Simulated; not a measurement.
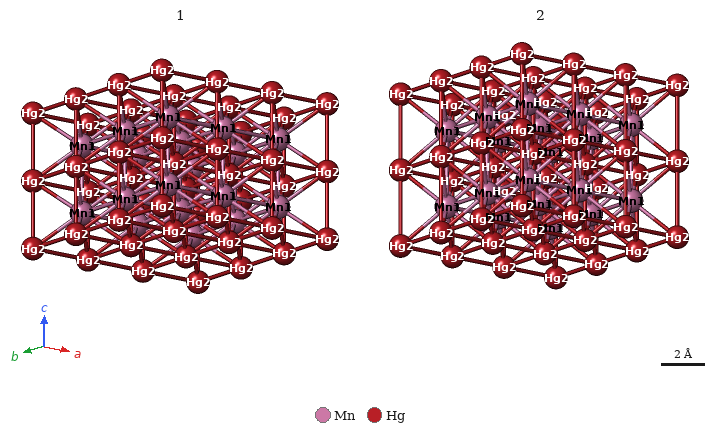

Two geometries of solid MnHg: one is the relaxed structure, the other was perturbed away from it. A ball-and-stick model of the cell of the calculation, repeated 3 × 3 × 2 with one cell outlined, seen from a free direction.

The calculation used DFT PBE, scalar-relativistic, plane waves, PAW. Set-up: plane-wave cutoff 420 eV; k-point mesh 12 × 12 × 12; occupations gaussian; smearing width 0.1 eV; collinear spin.

Which one is perturbed?

Answer. Structure 2 is the perturbed one. Biaxial strain in the a–b plane, −6.0 %, is applied. The c axis and the atoms are relaxed. It costs 4.1 meV per atom. The absolute magnetisation per cell goes from 4.20 to 4.13 μB (net moment 3.94 and 3.86 μB). The drawn cell changes as follows: a = b 3.322 → 3.123 Å (−6.0 %), c 3.328 → 3.736 Å (+12.2 %); the volume changes by −0.8 %. The atoms keep their places relative to the cell (all moves are under 0.005 Å). Near-neighbour distances before and after: Mn–Mn 3.324 → 3.123 to 3.736 Å, Hg–Hg 3.324 → 3.123 to 3.736 Å, Hg–Mn 2.879 → 2.892 Å. The space group (tolerance 0.01 Å) goes from Pm-3m (No. 221) to P4/mmm (No. 123).

Wall times with 2 atoms in the input, where recorded: PBE single point, 23 s; PBE cell relaxation, 53 s. They ran on one thread (processor not recorded). This isn't a like-for-like benchmark. The program was a development build.
